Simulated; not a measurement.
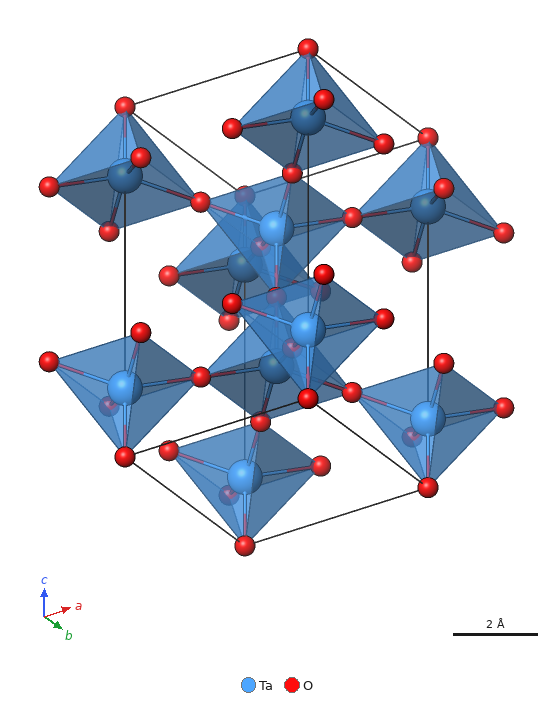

The structure (polyhedral view of the cell 2 times as large as that of the calculation, set on its symmetry axes, seen at an oblique angle; polyhedra are completed across the faces of the cell). An atom can appear more than once, as a periodic image.

# Ta2O5: band-structure calculation

System: Ta2O5 (7 atoms in the cell).
Method: DFT PBEsol, scalar-relativistic, plane waves, PAW, no spin polarisation.

The structure derives from a Materials Project entry. Figures and captions count atoms from 1; the log counts them from 0 in places.

## What the program printed
```
scf.n_extra_bands = 17 over 28 filled bands (N_el = 56.0): the run solves 45 bands
Engine: dft, aarch64-unknown-linux-gnu
Pseudopotentials: kind: paw
Pseudopotential: Ta, paw, valence charge 13, recommended cutoff 420 eV (normal), Ta.paw
Pseudopotential: O, paw, valence charge 6, recommended cutoff 420 eV (normal), O.paw
Functional definition: PBEsol
  exchange = pbesol_x
  correlation = pbesol_c
Crystal: 7 atoms, lattice volume = 131.598 Å³
Basis set: ecut = 420 eV, 2553 PW (Γ), exchange–correlation on 90×90×90 points (8 copies of the dense FFT grid, shifted against one another)
Bands: 45, of which v1, the nominal top of the filled ones, is band 28 counted from 1 (27 counted from 0)
Symmetry: 16 space group operations
Space group: I4/mmm (ITA 139), of the structure as read, at distance tolerance 5.1e-5 Å
k-points: 59 of 512
Non-local potential: Ta, projectors of the file, l = 0: 3, l = 1: 2, l = 2: 2, l = 3: 1
Non-local potential: O, projectors of the file, l = 0: 2, l = 1: 2, l = 2: 1
PAW form: soft (Blöchl's): semilocal exchange-correlation on the pseudo side does not see the compensation charge
PAW frozen core: Ta, regenerated for the run's functional, and the local potential with it (the file was generated under x = pbe(κ = 0.804, μ = 0.2195149727645171), c = pbe(β = 0.06672455060314922))
PAW frozen core: O, regenerated for the run's functional, and the local potential with it (the file was generated under x = pbe(κ = 0.804, μ = 0.2195149727645171), c = pbe(β = 0.06672455060314922))
PAW one-centre angular grid: Ta, 590 points (default); XC on 64 Gauss nodes
PAW one-centre angular grid: O, 110 points (default); XC on 64 Gauss nodes
Initial density: superposition of atomic densities (neutral atoms: chi_scale 0, normalization atom), corrected by the library's trained network
Initial wavefunctions: pseudopotential atomic-orbital guess
Functional: x = pbesol(κ = 0.804, μ = 0.12345679012345678), c = pbesol(β = 0.046)
SCF iter   1: F=—  HF=-22423.577159 eV  |F-HF|=—  |Δ(HF+E_count)|=         —  Δρ=1.46e-2  dr2=2.30e-1  ethr=1.77e-3  ⟨swp⟩=6.0  Hψ=10895  notcnv=0  defer=295
preconditioner: auto → Resta (q_TF=auto, 2.366 Å⁻¹)  ε∞=3.1  [insulator: Δε(μ)=1.363 eV  Ē_g=14.129 eV  σ=0.020 eV  W_gap=1.00  n_scr=30 (ndim 8)  ℏωp=20.5 eV  f_vac=0.312  D(μ)=0.00/eV (n_scr^D=0)  ε∞_Penn≈3.1]
SCF iter   2: F=—  HF=-22423.538357 eV  |F-HF|=—  |Δ(HF+E_count)|=   3.88e-2  Δρ=5.77e-3  dr2=3.38e-2  ethr=4.10e-4  ⟨swp⟩=2.0  Hψ=4365  notcnv=0  defer=584
SCF iter   3: F=—  HF=-22423.531659 eV  |F-HF|=—  |Δ(HF+E_count)|=   6.70e-3  Δρ=1.63e-3  dr2=1.73e-3  ethr=6.03e-5  ⟨swp⟩=2.0  Hψ=3450  notcnv=0  defer=584
SCF iter   4: F=—  HF=-22423.534305 eV  |F-HF|=—  |Δ(HF+E_count)|=   2.65e-3  Δρ=2.79e-4  dr2=1.66e-4  ethr=3.10e-6  ⟨swp⟩=2.9  Hψ=3964  notcnv=0  defer=584
SCF iter   5: F=—  HF=-22423.534597 eV  |F-HF|=—  |Δ(HF+E_count)|=   2.92e-4  Δρ=3.49e-4  dr2=1.49e-4  ethr=2.96e-7  ⟨swp⟩=2.0  Hψ=3644  notcnv=0  defer=584
SCF iter   6: F=—  HF=-22423.534619 eV  |F-HF|=—  |Δ(HF+E_count)|=   2.17e-5  Δρ=7.32e-5  dr2=8.92e-6  ethr=2.66e-7  ⟨swp⟩=2.0  Hψ=3604  notcnv=0  defer=584
SCF iter   7: F=—  HF=-22423.534796 eV  |F-HF|=—  |Δ(HF+E_count)|=   1.76e-4  Δρ=1.97e-5  dr2=6.65e-7  ethr=1.59e-8  ⟨swp⟩=2.5  Hψ=3351  notcnv=0  defer=584
SCF iter   8: F=-22423.534797 eV  HF=-22423.534797 eV  |F-HF|=2.87e-8  |Δ(HF+E_count)|=   9.63e-7  Δρ=3.92e-6  dr2=2.14e-8  ethr=1.79e-10  ⟨swp⟩=11.6  Hψ=13811  notcnv=0
SCF 1 converged in 8 iterations: F = -22423.534797 eV  dr2 = 2.14e-8
  greatest PAW one-centre occupation: 1.000 electrons in one spin orbital (limit 2), on the Ta atom at site 1 (counted from 0), in its partial waves of l = 0
NSCF: frozen V_eff on 130 k-points
NSCF: frozen V_eff on 163 k-points
SCF converged after 8 iterations
Free energy (F): -22423.534797 eV
Harris-Foulkes:  -22423.534797 eV  (|F-HF|=2.87e-8)
Internal energy: -22423.534797 eV  (E = F + TS)
E sigma→0 (E₀):  -22423.534797 eV
Fermi energy:    5.132449 eV
--- Per-component energies (eV) ---
  E_band       = -735.293334
  E_kinetic    = 1596.757407
  E_local      = -5733.741466  (includes V_loc(G=0)·N_el)
  E_nonlocal   = 277.677586
  E_hartree    = 2200.991125
  E_xc         = -792.321363
  E_vxc        = -866.877237  (∫ρ·V_xc dr)
  E_paw        = -17308.707819  (= ΣΔE_a)
  E_vpaw       = -411.100131  (= ΣTr[D̂ρ^β])
  E_aug_tail   = 0.012522  (compensation charges beyond the density's cutoff)
  E_ewald      = -2664.806521
  E_core_change = 0.603732  (= ΣΔE_core)
  E_smearing   = -0.000000  (= −TS)
  E_closure    = 0.000000  (closes the sum)
  Σ components = -22423.534797   (vs F -22423.534797, Δ=0.00e0)
--- Forces (eV/Å), atoms counted from 1 ---
  atom   1  Ta     0.00000000     0.00000000     0.00336004
  atom   2  Ta    -0.00000000    -0.00000000    -0.00336004
  atom   3  O     -0.00000000     0.00000000     0.00000000
  atom   4  O      0.00000000    -0.00000000    -0.00000000
  atom   5  O      0.00000000    -0.00000000     0.00000000
  atom   6  O      0.00000000    -0.00000000     0.00000000
  atom   7  O      0.00000000     0.00000000    -0.00000000
  max |Σ_I F_I| component: 8.67e-19 eV/Å
--- Stress (GPa, compression-positive) ---
       -0.002096       0.000000       0.000000
        0.000000      -0.002096       0.000000
        0.000000       0.000000       0.005556
  P = ⅓ Tr σ = 0.0005 GPa (0.005 kbar)
--- Band table (eV; the first three rows and the last of 59) ---
  k-point 0: bands = ["-63.9437", "-63.9420", "-30.8256", "-30.7177", "-30.5998", "-30.5998", "-30.4858", "-30.4858", "-14.2906", "-13.6304", "-13.1486", "-12.1864", "-12.1864", "-2.0844", "-1.9517", "-1.8877", "-1.1541", "-0.9924", "-0.9924", "1.0531", "1.1068", "1.1068", "2.3071", "2.3071", "2.8336", "3.1366", "3.1366", "4.3132", "5.9513", "6.2793", "6.2793", "6.9485", "8.5698", "10.4746", "10.5398", "10.9745", "10.9745", "11.6503", "12.8636", "15.2275", "15.7031", "15.7031", "15.7562", "16.4658", "16.5089"]
  k-point 1: bands = ["-63.9436", "-63.9421", "-30.8255", "-30.7194", "-30.6008", "-30.5808", "-30.5039", "-30.4850", "-14.2582", "-13.5690", "-13.0779", "-12.4003", "-12.1938", "-2.0126", "-1.9427", "-1.5079", "-0.9936", "-0.9665", "-0.9206", "0.8232", "1.0083", "1.1022", "1.9989", "2.2982", "2.5949", "2.7533", "2.9416", "4.1398", "6.2936", "6.4960", "6.7799", "7.1172", "8.8050", "10.1938", "10.5114", "10.9434", "11.0895", "11.4985", "12.8846", "14.3291", "15.5280", "15.8439", "16.0058", "16.0151", "16.2299"]
  k-point 2: bands = ["-63.9434", "-63.9423", "-30.8246", "-30.7215", "-30.6032", "-30.5477", "-30.5367", "-30.4830", "-14.2066", "-13.4629", "-12.8703", "-12.8118", "-12.2114", "-2.0037", "-1.9246", "-0.9929", "-0.8954", "-0.4755", "-0.4269", "0.0109", "0.9601", "1.0858", "1.6697", "2.0933", "2.2344", "2.2927", "2.6112", "3.6064", "6.3159", "7.4901", "7.5753", "7.8631", "9.0675", "9.6362", "9.9763", "10.8800", "11.0998", "11.9221", "12.8814", "13.5014", "14.1909", "15.2171", "15.2550", "15.9397", "16.8876"]
  k-point 58: bands = ["-63.9432", "-63.9425", "-30.8175", "-30.7264", "-30.6039", "-30.6039", "-30.4817", "-30.4817", "-14.1092", "-13.8177", "-13.1466", "-12.1893", "-12.1893", "-2.0958", "-1.9162", "-1.8517", "-1.1808", "-0.1403", "-0.1403", "0.0509", "0.0509", "0.5858", "2.0362", "2.0362", "2.7906", "3.0793", "3.0793", "4.3124", "6.0701", "8.1466", "8.1466", "9.1705", "9.4299", "9.4518", "9.4518", "10.3163", "10.3488", "10.6700", "11.3322", "13.6986", "13.8182", "13.8182", "15.2821", "16.0794", "16.1535"]
--- Löwdin populations: 7 sites ---
  site symbol       q [e]
     0     Ta     11.2453
     1     Ta     11.2453
     2      O      6.6165
     3      O      6.6528
     4      O      6.6528
     5      O      6.6528
     6      O      6.6528
  spilling = 0.005033 (of n_electrons = 56.000000)
--- Bader charges: 7 sites ---
  site symbol  charge [e]  shift [e]
     0     Ta      2.8849     0.0086
     1     Ta      2.8850     0.0086
     2      O     -1.1470     0.0042
     3      O     -1.1557     0.0033
     4      O     -1.1557     0.0033
     5      O     -1.1557     0.0033
     6      O     -1.1557     0.0033
  estimated error of the sums over rays = 3.7e-4 e
```

## File populations.tsv
```
# site	symbol	l	j	q
# orbitals = lowdin
# n_electrons = 56.000000
# spilling = 0.005033
0	Ta	0_5S	-	1.973103
0	Ta	0_6S	-	0.426726
0	Ta	1_5P	-	5.969917
0	Ta	2_5D	-	2.875529
1	Ta	0_5S	-	1.973103
1	Ta	0_6S	-	0.426726
1	Ta	1_5P	-	5.969917
1	Ta	2_5D	-	2.875529
2	O	0_2S	-	1.697424
2	O	1_2P	-	4.919066
3	O	0_2S	-	1.724547
3	O	1_2P	-	4.928229
4	O	0_2S	-	1.724547
4	O	1_2P	-	4.928229
5	O	0_2S	-	1.724547
5	O	1_2P	-	4.928229
6	O	0_2S	-	1.724547
6	O	1_2P	-	4.928229
```

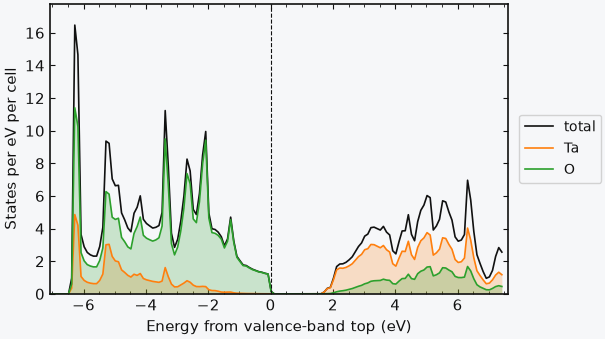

Density of states (projected on Löwdin-orthogonalised atomic shells), with energies from the valence-band top. There is a gap of 1.64 eV on the k-point mesh.

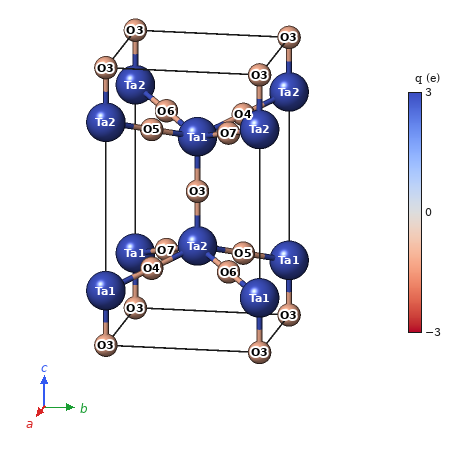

Bader charges, as the colour of each atom (ball-and-stick view of the cell 2 times as large as that of the calculation, set on its symmetry axes, seen slightly off an axis; atoms are numbered from 1 in the order of the input). By element: Ta +2.88 and O −1.16 to −1.15 e.

This output came from the following input.

## Input
```yaml
crystal:
  lattice:
    - [-2.620366822, 2.620366822, 4.7914432512]
    - [2.620366822, -2.620366822, 4.7914432512]
    - [2.620366822, 2.620366822, -4.7914432512]
  atoms:
    - { symbol: Ta, position: [0.1966381815, 0.1966381815, 0.0] }
    - { symbol: Ta, position: [0.8033618185, 0.8033618185, 0.0] }
    - { symbol: O, position: [0.0, 0.0, 0.0] }
    - { symbol: O, position: [0.5, 0.0, 0.0] }
    - { symbol: O, position: [0.0, 0.5, 0.0] }
    - { symbol: O, position: [0.0, 0.0, 0.5] }
    - { symbol: O, position: [0.5, 0.5, 0.5] }
basis:
  ecutwfc: 420
kpoints:
  mp_grid: { grid: [8, 8, 8] }
  band_path:
    path:
      - [[0.0, 0.0, 0.0], [0.0, 0.0, 0.5], [0.25, 0.25, 0.25], [0.0, 0.5, 0.0], [0.0, 0.0, 0.0], [0.5, 0.5, -0.5], [0.32477071, 0.67522929, -0.32477071]]
      - [[-0.32477071, 0.32477071, 0.32477071], [0.0, 0.0, 0.0]]
      - [[0.0, 0.0, 0.5], [-0.14954142, 0.14954142, 0.5]]
      - [[0.5, 0.5, -0.14954142], [0.5, 0.5, -0.5]]
    npoints: 14
hamiltonian:
  xc: pbesol
scf:
  occupations: { method: gaussian, width: 0.02 }
  n_extra_bands: 17
output:
  forces: true
  stress: true
  eigenvalues: true
  populations: true
  dos: { projected: true, de: 0.02, nscf_kmesh: { grid: [12, 12, 12] } }
  bader: true
```

Launched with:
```bash
dft run input.yaml --threads 2 --pin off --max-ram 5120MiB --backend cpu --events-out ev --progress --plain --runs-dir out
```

## Key numbers

| quantity | value |
| --- | --- |
| outcome | converged |
| space group (tolerance 0.01 Å) | I4/mmm (139) |
| electrons treated | 56 |
| free energy | −22423.5348 eV |
| Fermi energy | 5.132 eV |
| gap on the k-point mesh | 1.64 eV |
| gap on the band path | 1.64 eV |
| pressure | 0.00 GPa |
| largest force (length of the vector) | 0.003 eV/Å |
| hardware | 2 threads of Arm Neoverse V1, 24 GiB of memory available, shared host |
| wall time | 72 s (CPU time 2.4 min) |
| peak memory | 0.79 GiB |

Spin–orbit coupling is left out, which matters for Ta.
